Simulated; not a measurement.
Given this structure:

```
CELL_PARAMETERS angstrom
4.51070 0.00000 0.00000
0.00000 7.64480 0.00000
0.00000 0.00000 4.65220
ATOMIC_POSITIONS crystal
Ga 0.50000 0.34750 0.07850
Ga 0.50000 0.84750 0.42150
Ga 0.50000 0.65250 0.92150
Ga 0.50000 0.15250 0.57850
Ga 0.00000 0.84750 0.07850
Ga 0.00000 0.34750 0.42150
Ga 0.00000 0.15250 0.92150
Ga 0.00000 0.65250 0.57850
```

Question: Give a crystallographic description of this input.

Answer: The element is gallium. The symmetry is that of Cmce (No. 64), on a base-centred orthorhombic lattice. The cell holds eight atoms.

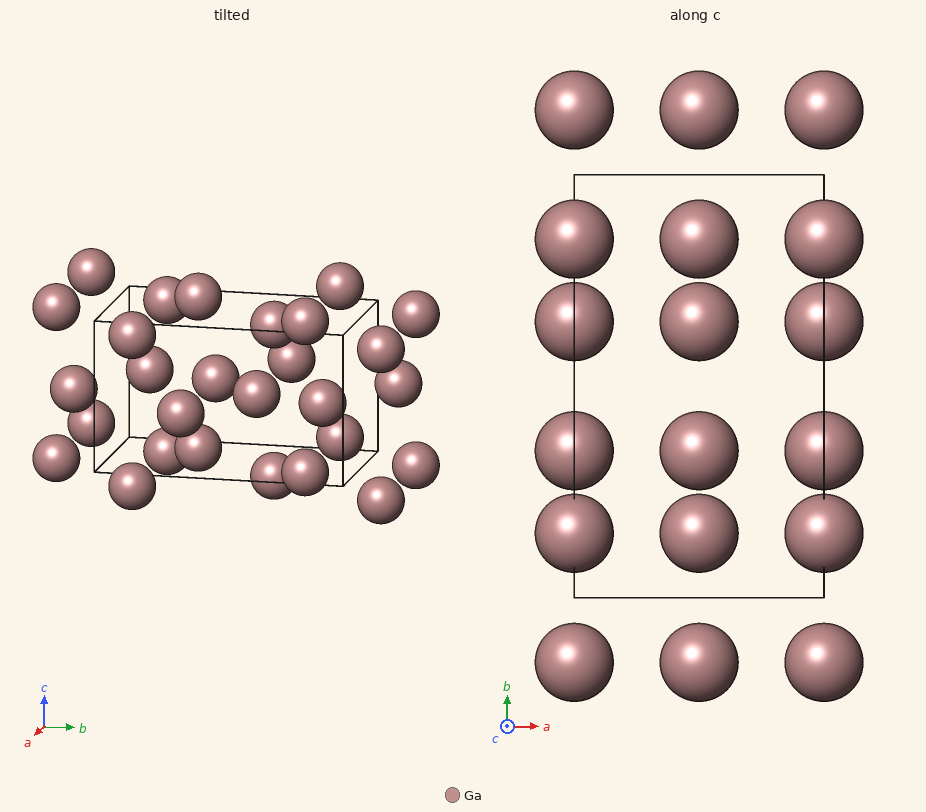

Drawn in the spheres-only manner and seen slightly off an axis and along the c axis. The conventional unit cell is drawn as a box. Finite groups of bonded atoms are drawn whole. Colours: gallium pink.

The initial geometry was a structure as deposited in the Crystallography Open Database. The cell was then strained or its atoms displaced on purpose. It went into a calculation with the program.

The run behind this (4 atoms in its input) needed 5.5 s of wall time on one thread of AMD EPYC 9R45 (Zen 5), with a peak memory of 0.56 GiB. The host was shared with other jobs. The program was a development build.
